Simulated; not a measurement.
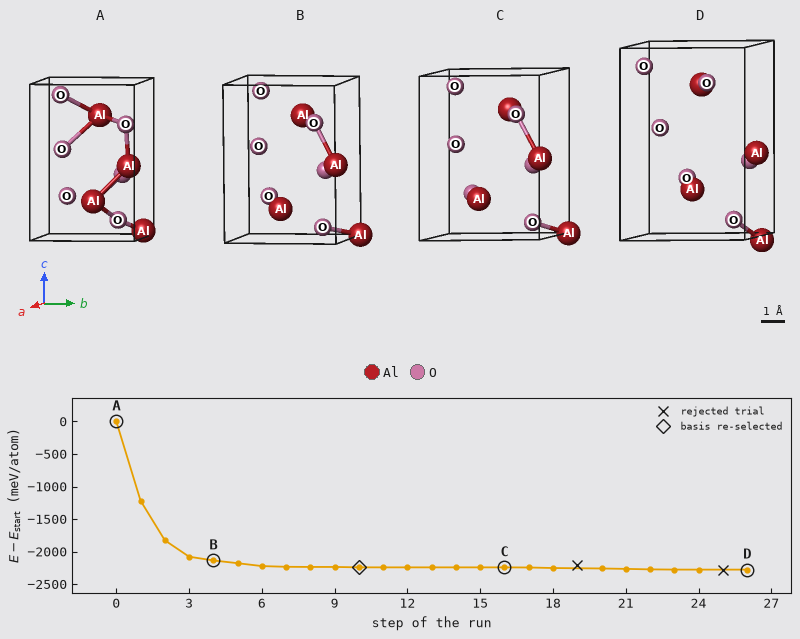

Frames of a relaxation of solid Al2O3 (set up in P1), marked on the history of the run. The picture is a ball-and-stick view of the cell of the calculation, reduced to other axes, seen slightly off an axis. Lengths and directions refer to the drawn axes.

Case: all atoms moved at random, sigma 0.25 Å for each component; relaxed back.

The calculation used DFT r2SCAN, scalar-relativistic, plane waves, PAW. Settings: plane-wave cutoff 500 eV; k-point mesh 8 × 8 × 4; occupations gaussian; smearing width 0.05 eV; no spin polarisation; cell and atoms relaxed; force threshold 0.01 eV/Å; at most 80 steps.

> What happens along the run?

The run was cut off at its time limit before the relaxation converged, so the last structure is only a point on the way. Over 23 accepted moves (26 points after the start) the energy falls by 2276 meV per atom. The largest force component goes from 31 to 0.0043 eV/Å. Pressure: 66.06 GPa at the start and 0.01 GPa at the end. The line search rejected the trial steps at points 19, 25 of the run, counted from 0. At 1 point the geometry stayed and the basis and grid were re-selected for the new cell (energy shift of 5.9 meV per atom at most each time). The atom that moves furthest relative to the cell is an O atom (1.56 Å roughly along [−3 −3 1]). By element the largest moves are O 1.56 Å, Al 1.04 Å. The drawn cell changes as follows: a 2.648 → 2.812 Å (+6.2 %), b 4.618 → 5.521 Å (+19.6 %), c 6.977 → 8.581 Å (+23.0 %), γ 106.7° → 120.6°; the volume changes by +40.3 %. Some distances before and after: Al–O 1.931 → 3.881 Å, Al–O 1.962 → 3.881 Å, Al–O 1.882 → 3.307 Å, Al–Al 2.138 → 3.276 Å. New near contacts form, among them: Al–O (2.49 → 1.75 Å). Near contacts open, among them: Al–O (1.88 → 3.31 Å), Al–O (1.93 → 3.88 Å), Al–O (1.96 → 3.88 Å). Bond angles that change, for instance: Al–O–Al 85.4° → 130.1°, O–Al–O 152.1° → 110.3°, Al–O–Al 80.0° → 121.5°. The space group (tolerance 0.01 Å) goes from P1 (No. 1) to Pmc2_1 (No. 26). The run took 13 min on 2 threads of Intel(R) Xeon(R) Platinum 8124M CPU @ 3.00GHz (Skylake/Cascade Lake) (shared host), peak memory 0.93 GiB. Energy changes below include the shifts from bases selected anew. From step 0 to 4: an O atom moves most (0.63 Å), volume +6.0 %, energy −2135 meV per atom. From step 4 to 16: an O atom moves most (0.44 Å), volume +8.1 %, energy −106 meV per atom. From step 16 to 26: O atoms move most (0.80 Å), volume +22.4 %, energy −34.6 meV per atom.

```csv
step,"E − E(0), meV/atom","largest force component, eV/Å","pressure, GPa","volume, Å³/atom",note
0,0.00,30.8283,66.06,8.174,
1,-1218.35,15.1003,26.20,8.281,
2,-1825.77,7.8962,18.63,7.987,
3,-2077.76,1.2737,8.69,8.245,
4,-2135.17,0.9765,2.22,8.663,
5,-2177.54,0.8250,-0.75,8.964,
6,-2221.67,0.4047,-1.25,9.159,
7,-2232.72,0.0537,0.20,9.204,
8,-2235.01,0.0212,0.03,9.262,
9,-2235.11,0.0025,-0.04,9.275,
10,-2241.05,0.0119,0.93,9.275,"same geometry, new basis"
11,-2241.49,0.0094,-0.19,9.318,
12,-2241.50,0.0018,0.02,9.311,
13,-2241.50,0.0028,0.00,9.311,
14,-2241.50,0.0102,0.03,9.311,
15,-2241.51,0.0191,-0.02,9.325,
16,-2241.57,0.0356,-0.08,9.363,
17,-2243.27,0.0791,0.21,9.491,
18,-2251.54,0.1033,0.87,9.812,
19,-2210.64,3.1260,5.10,10.145,rejected
20,-2258.55,0.1352,1.01,10.071,
21,-2264.75,0.1180,0.99,10.334,
22,-2272.27,0.0819,0.34,10.808,
23,-2275.65,0.0221,0.33,11.217,
24,-2276.09,0.0239,-0.27,11.429,
25,-2274.94,0.2109,1.62,11.514,rejected
26,-2276.14,0.0043,0.01,11.465,
```
